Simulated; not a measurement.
# What a change does: geometry relaxation on MgO

System: MgO (P-6m2, 2 atoms in the cell).
Method of run 1: Kohn-Sham DFT of a periodic cell, PBEsol0, built-in PAW, no spin polarisation.

The structure derives from a Materials Project entry. Text and figures count atoms from 1; the logs count them from 0 in places.

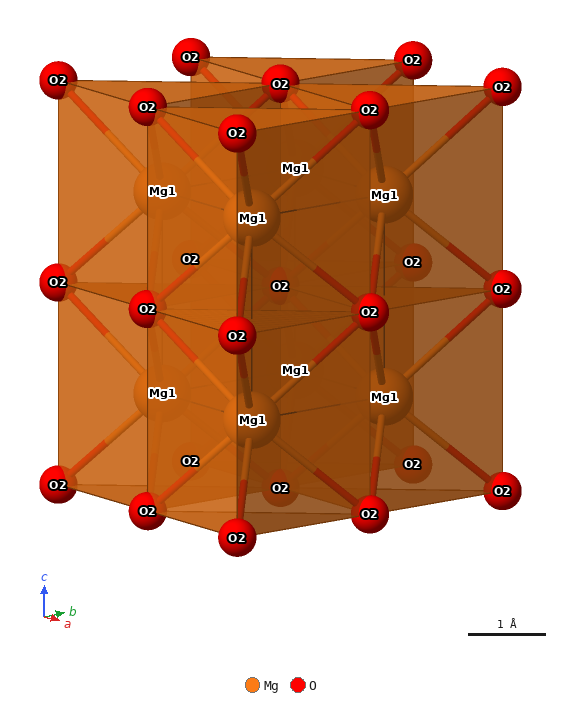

The structure as given in the input (polyhedral view of the cell of the calculation, seen slightly off an axis; polyhedra are completed across the faces of the cell; atoms are numbered from 1 in the order of the input). An atom can appear more than once, as a periodic image.

Input file, run 1:
```yaml
crystal:
  lattice:
    - [2.9380209034, 0.0, 0.0]
    - [-1.4690104517, 2.5444007392, 0.0]
    - [0.0, 0.0, 2.67968]
  atoms:
    - { symbol: Mg, position: [0.0, 0.0, 0.0] }
    - { symbol: O, position: [0.3333333333, 0.6666666667, 0.5] }
hamiltonian:
  xc: { exchange: pbesol, correlation: pbesol, exx: { coeff: 0.25 } }
  pseudopotentials: { kind: paw }
kpoints:
  mp_grid: { grid: [5, 5, 5] }
scf:
  occupations: { method: fermi_dirac, width: 0.05 }
output:
  forces: true
  stress: true
  eigenvalues: true
relax:
  f_tol: 0.01
  max_steps: 40
  cell: { stress_tol: 0.05 }
```

Hardware: 1 × NVIDIA H100 80GB HBM3, 2 threads of AMD EPYC (Zen 3), 1656 GiB of memory available, shared host.

Output, shortened to warnings, some set-up lines, iterations and results (run 1):
```
Basis set: ecut = 420 eV, 393 PW (Γ), exchange–correlation on 40×40×36 points (8 copies of the dense FFT grid, shifted against one another)
Symmetry: 12 space group operations
k-points: 15 of 125 (time reversal used)
Initial density: superposition of atomic densities (neutral atoms: chi_scale 0, normalization atom), corrected by the library's trained network
[...]
SCF iter   1: F=—  HF=-2475.187591 eV  |F-HF|=—  |Δ(HF+E_count)|=         —  Δρ=1.56e-2  dr2=4.05e-2  ethr=1.77e-3  ⟨swp⟩=8.2  Hψ=830  notcnv=0
SCF iter   2: F=—  HF=-2475.177359 eV  |F-HF|=—  |Δ(HF+E_count)|=   1.02e-2  Δρ=4.34e-3  dr2=3.99e-3  ethr=2.53e-5  ⟨swp⟩=2.4  Hψ=721  notcnv=0
SCF iter   3: F=-2475.176357 eV  HF=-2475.176374 eV  |F-HF|=1.68e-5  |Δ(HF+E_count)|=   9.86e-4  Δρ=6.88e-4  dr2=6.05e-5  ethr=2.49e-5  ⟨swp⟩=3.1  Hψ=389  notcnv=0
SCF 1 stopped early in 3 iterations: F = -2475.176357 eV  dr2 = 6.05e-5
SCF iter   1: F=—  HF=-2480.956986 eV  |F-HF|=—  |Δ(HF+E_count)|=         —  Δρ=8.65e-3  dr2=1.55e-2  ethr=3.78e-6  ⟨swp⟩=5.2  Hψ=755  notcnv=0
[... 129 lines ...]
SCF 24 converged in 5 iterations: F = -2480.988535 eV  dr2 = 3.17e-13
SCF iter   1: F=—  HF=-2480.988535 eV  |F-HF|=—  |Δ(HF+E_count)|=         —  Δρ=2.02e-7  dr2=3.38e-12  ethr=1.25e-12  ⟨swp⟩=10.0  Hψ=648  notcnv=0
SCF iter   2: F=-2480.988535 eV  HF=-2480.988535 eV  |F-HF|=0.00e0  |Δ(HF+E_count)|=  1.36e-12  Δρ=5.87e-8  dr2=1.53e-13  ethr=1.00e-12  ⟨swp⟩=2.0  Hψ=300  notcnv=0
SCF 25 converged in 2 iterations: F = -2480.988535 eV  dr2 = 1.53e-13
relax step   8: F+E_penalty+E_count = -2480.98853479 eV  Δ(F+E_penalty+E_count) = +2.345e-5 eV  max|allowed force component| = 6.664e-17 eV/Å  Δτ_max = 0.0000 Å  P = -0.007 …
basis re-selected at this cell: Δ(F+E_penalty+E_count) = +2.345e-5 eV, ΔP = -0.005 GPa vs the last step (what re-selecting the basis moved, of the pressure what is left beyond the Pulay correction that the steps carried, after the strain that the cell walked since its last selection, with what the …
hybrid SCF converged: 2 outer / 7 inner (+0 warm-up), last move |dexx| = 3.13e-13 eV, tail = 3.65e-13 eV
Stability not checked: this state was not tested for a lower state beside it, because the functional holds exact exchange (a hybrid, or Hartree-Fock), whose exchange loop this test does not read (fock_operator; see scf.lower_state_search)
Free energy (F): -2480.988535 eV
Frozen-core exchange: fock
Harris-Foulkes:  -2480.988535 eV  (|F-HF|=0.00e0)
Internal energy: -2480.988535 eV  (E = F + TS)
E sigma→0 (E₀):  -2480.988535 eV
Fermi energy:    9.872382 eV
--- Per-component energies (eV) ---
  E_band       = -348.331483
  E_kinetic    = 256.487209
  E_local      = -1623.237066  (includes V_loc(G=0)·N_el)
  E_nonlocal   = 142.641381
  E_hartree    = 563.465065
  E_xc         = -80.624185
  E_vxc        = -103.751083  (∫ρ·V_xc dr)
  E_exx        = -78.038554  (= α·E_x^exact, valence–valence)
  E_paw        = -384.065179  (= ΣΔE_a)
  E_vpaw       = 8.672562  (= ΣTr[D̂ρ^β])
  E_aug_tail   = 0.002491  (compensation charges beyond the density's cutoff)
  E_ewald      = -1277.628710
  E_core_change = 0.009013  (= ΣΔE_core)
  E_smearing   = -0.000000  (= −TS)
  E_closure    = -0.000000  (closes the sum)
  Σ components = -2480.988535   (vs F -2480.988535, Δ=0.00e0)
--- Forces (eV/Å), atoms counted from 1 ---
  atom   1  Mg    -0.00000000     0.00000000     0.00000000
  atom   2  O      0.00000000    -0.00000000     0.00000000
  max |Σ_I F_I| component: 1.26e-16 eV/Å
--- Stress (GPa, compression-positive) ---
       -0.007529      -0.000000      -0.000000
       -0.000000      -0.007529       0.000000
       -0.000000       0.000000      -0.006520
  P = ⅓ Tr σ = -0.0072 GPa (-0.072 kbar)
--- Relaxed structure (6 steps of the walk, 6 accepted, 2 SCFs on fresh bases) ---
  F+E_penalty+E_count = -2480.98853479 eV   max|allowed force component| = 6.664e-17 eV/Å   (the final SCF, on the basis selected at the relaxed cell)
  cell:  # Å, volume = 18.8884 Å³
    - [2.8800436139591397, 4.275686759707813e-34, 2.091661020222373e-18]
[...]
```

The input of run 2 differs as follows (lines with − go, lines with + come):
```diff
-  xc: { exchange: pbesol, correlation: pbesol, exx: { coeff: 0.25 } }
+  xc: pbe0
```

Predict how the results change.

The total energies belong to different methods, so their difference says nothing on which is more stable or more accurate. The gap on the mesh goes from 5.80 to 5.69 eV. The volume per atom goes from 9.44 to 9.63 Å³.

Output, shortened to warnings, some set-up lines, iterations and results (run 2):
```
Basis set: ecut = 420 eV, 393 PW (Γ), exchange–correlation on 40×40×36 points (8 copies of the dense FFT grid, shifted against one another)
Symmetry: 12 space group operations
k-points: 15 of 125 (time reversal used)
Initial density: superposition of atomic densities (neutral atoms: chi_scale 0, normalization atom), corrected by the library's trained network
[...]
SCF iter   1: F=—  HF=-2493.457979 eV  |F-HF|=—  |Δ(HF+E_count)|=         —  Δρ=1.84e-3  dr2=5.41e-4  ethr=1.77e-3  ⟨swp⟩=2.0  Hψ=1192  notcnv=0
SCF iter   2: F=-2493.458199 eV  HF=-2493.458132 eV  |F-HF|=6.67e-5  |Δ(HF+E_count)|=   1.53e-4  Δρ=7.35e-4  dr2=7.38e-5  ethr=3.38e-6  ⟨swp⟩=3.7  Hψ=364  notcnv=0  defer=4
SCF 1 stopped early in 2 iterations: F = -2493.458199 eV  dr2 = 7.38e-5
SCF iter   1: F=—  HF=-2493.850730 eV  |F-HF|=—  |Δ(HF+E_count)|=         —  Δρ=7.41e-3  dr2=7.67e-3  ethr=4.61e-6  ⟨swp⟩=5.3  Hψ=763  notcnv=0
SCF iter   2: F=—  HF=-2493.848020 eV  |F-HF|=—  |Δ(HF+E_count)|=   2.71e-3  Δρ=3.99e-3  dr2=1.71e-3  ethr=4.61e-6  ⟨swp⟩=3.1  Hψ=421  notcnv=0
[... 127 lines ...]
SCF 24 converged in 5 iterations: F = -2493.866336 eV  dr2 = 1.77e-12
SCF iter   1: F=—  HF=-2493.866336 eV  |F-HF|=—  |Δ(HF+E_count)|=         —  Δρ=4.20e-7  dr2=9.39e-12  ethr=1.69e-12  ⟨swp⟩=10.0  Hψ=657  notcnv=0
SCF iter   2: F=-2493.866336 eV  HF=-2493.866336 eV  |F-HF|=4.55e-13  |Δ(HF+E_count)|=  3.18e-12  Δρ=1.69e-7  dr2=9.98e-13  ethr=1.00e-12  ⟨swp⟩=2.0  Hψ=300  notcnv=0
SCF 25 converged in 2 iterations: F = -2493.866336 eV  dr2 = 9.98e-13
relax step   8: F+E_penalty+E_count = -2493.86633565 eV  Δ(F+E_penalty+E_count) = +3.146e-5 eV  max|allowed force component| = 1.518e-17 eV/Å  Δτ_max = 0.0000 Å  P = -0.008 …
basis re-selected at this cell: Δ(F+E_penalty+E_count) = +3.146e-5 eV, ΔP = -0.003 GPa vs the last step (what re-selecting the basis moved, of the pressure what is left beyond the Pulay correction that the steps carried, after the strain that the cell walked since its last selection, with what the …
hybrid SCF converged: 2 outer / 7 inner (+0 warm-up), last move |dexx| = 1.19e-12 eV, tail = 2.41e-12 eV
Stability not checked: this state was not tested for a lower state beside it, because the functional holds exact exchange (a hybrid, or Hartree-Fock), whose exchange loop this test does not read (fock_operator; see scf.lower_state_search)
Free energy (F): -2493.866336 eV
Frozen-core exchange: fock
Harris-Foulkes:  -2493.866336 eV  (|F-HF|=4.55e-13)
Internal energy: -2493.866336 eV  (E = F + TS)
E sigma→0 (E₀):  -2493.866336 eV
Fermi energy:    9.685439 eV
--- Per-component energies (eV) ---
  E_band       = -352.315779
  E_kinetic    = 256.500927
  E_local      = -1636.080306  (includes V_loc(G=0)·N_el)
  E_nonlocal   = 141.293763
  E_hartree    = 569.109294
  E_xc         = -81.274986
  E_vxc        = -104.117440  (∫ρ·V_xc dr)
  E_exx        = -78.074268  (= α·E_x^exact, valence–valence)
  E_paw        = -396.154799  (= ΣΔE_a)
  E_vpaw       = 8.014732  (= ΣTr[D̂ρ^β])
  E_aug_tail   = 0.002490  (compensation charges beyond the density's cutoff)
  E_ewald      = -1269.128648
  E_core_change = -0.059803  (= ΣΔE_core)
  E_smearing   = -0.000000  (= −TS)
  E_closure    = -0.000000  (closes the sum)
  Σ components = -2493.866336   (vs F -2493.866336, Δ=0.00e0)
--- Forces (eV/Å), atoms counted from 1 ---
  atom   1  Mg     0.00000000    -0.00000000     0.00000000
  atom   2  O     -0.00000000     0.00000000     0.00000000
  max |Σ_I F_I| component: 2.52e-17 eV/Å
--- Stress (GPa, compression-positive) ---
       -0.007339       0.000000       0.000000
        0.000000      -0.007339      -0.000000
        0.000000      -0.000000      -0.008393
  P = ⅓ Tr σ = -0.0077 GPa (-0.077 kbar)
--- Relaxed structure (6 steps of the walk, 6 accepted, 2 SCFs on fresh bases) ---
  F+E_penalty+E_count = -2493.86633565 eV   max|allowed force component| = 1.518e-17 eV/Å   (the final SCF, on the basis selected at the relaxed cell)
  cell:  # Å, volume = 19.2679 Å³
[...]
```

The two runs side by side:

| quantity | run 1 | run 2 |
| --- | --- | --- |
| outcome | converged | converged |
| free energy per atom (eV) | −1240.4943 | −1246.9332 |
| gap on the mesh (eV) | 5.80 | 5.69 |
| pressure (GPa) | −0.01 | −0.01 |
| volume per atom (Å³) | 9.44 | 9.63 |
| largest force (eV/Å) | 0.000 | 0.000 |
| irreducible k-points | 15 | 15 |
| wall time (shared host) | 35 s | 33 s |
